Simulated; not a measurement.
Consider B$_{13}$C$_{2}$.

```xyz
45
Lattice="5.5946 0.0000 0.0000 -2.7973 4.8451 0.0000 0.0000 0.0000 11.9587" Properties=species:S:1:pos:R:3 pbc="T T T"
B     0.0000    3.2301    1.9932
B     0.0000    0.0000    5.9793
B     2.7973    1.6150    9.9655
B     1.3579    2.4461    3.6878
B    -1.4394    4.0611    7.6741
B     4.1552    0.8310   11.6603
B     0.0000    4.7980    3.6878
B     0.0000    1.5680    7.6741
B     2.7973    3.1830   11.6603
B    -1.3579    2.4461    3.6878
B     1.4394    4.0611    7.6741
B     1.4394    0.8310   11.6603
B     1.3579    4.0141    0.2984
B     1.3579    0.7840    4.2846
B     4.1552    2.3990    8.2709
B    -1.3579    4.0141    0.2984
B     4.2367    0.7840    4.2846
B     1.4394    2.3990    8.2709
B     0.0000    1.6621    0.2984
B     2.7973    3.2771    4.2846
B     2.7973    0.0471    8.2709
B     4.7130    0.5090    1.3534
B     1.9157    2.1240    5.3397
B    -0.8817    3.7391    9.3258
B     2.7973    3.8270    1.3534
B     2.7973    0.5970    5.3397
B     0.0000    2.2120    9.3258
B     0.8817    0.5090    1.3534
B     3.6790    2.1240    5.3397
B     0.8816    3.7391    9.3258
B     1.9157    1.1060    2.6328
B    -0.8817    2.7210    6.6190
B     1.9157    4.3361   10.6053
B     3.6790    1.1060    2.6328
B     0.8816    2.7210    6.6190
B    -1.9157    4.3361   10.6053
B     2.7973    2.6331    2.6328
B     0.0000    4.2481    6.6190
B     0.0000    1.0180   10.6053
C     0.0000    3.2301    3.4242
C     0.0000    0.0000    7.4104
C     2.7973    1.6150   11.3966
C     0.0000    3.2301    0.5621
C     0.0000    0.0000    4.5482
C     2.7973    1.6150    8.5344
```

Space group R-3m; a structure from a database of computed crystals, not necessarily the ambient phase; computed without spin polarisation.

These are results of DFT LDA, scalar-relativistic, plane waves, PAW, not measurements.

Predict the valence pseudo-density and electron localisation function between the atoms.

Answer. B–C (1.43 Å): the density is about 1.8 e/Å³ at the midpoint; the ELF peaks at about 0.95 between the atoms.

Does the calculation make it a metal, or give it a gap?

Answer. It has no gap at the Fermi level at this level of theory.

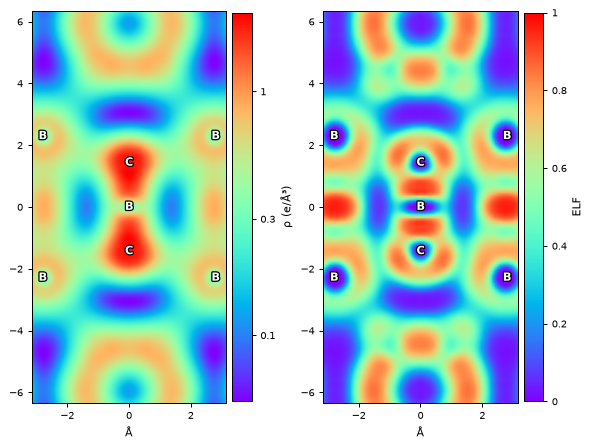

Computed valence pseudo-density and electron localisation function on the (010) plane of the conventional cell, in this order. Atoms just off the plane (B, 0.5 Å away) can leave unmarked features too.

The density is the valence pseudo-density of a PAW calculation; it isn't the true density close to the nuclei.

Cost: the LDA cell relaxation behind this (15 atoms in its input) took 1.8 min (wall time) on 4 threads of Intel Xeon at 2.5 GHz (Skylake/Cascade Lake), with a peak memory of 0.66 GiB. Command: `dft run input.yaml --threads 4 --pin off --max-ram 10240MiB --backend cpu --events-out ev --progress --plain --runs-dir out`. The host was shared, and the program was a development build.
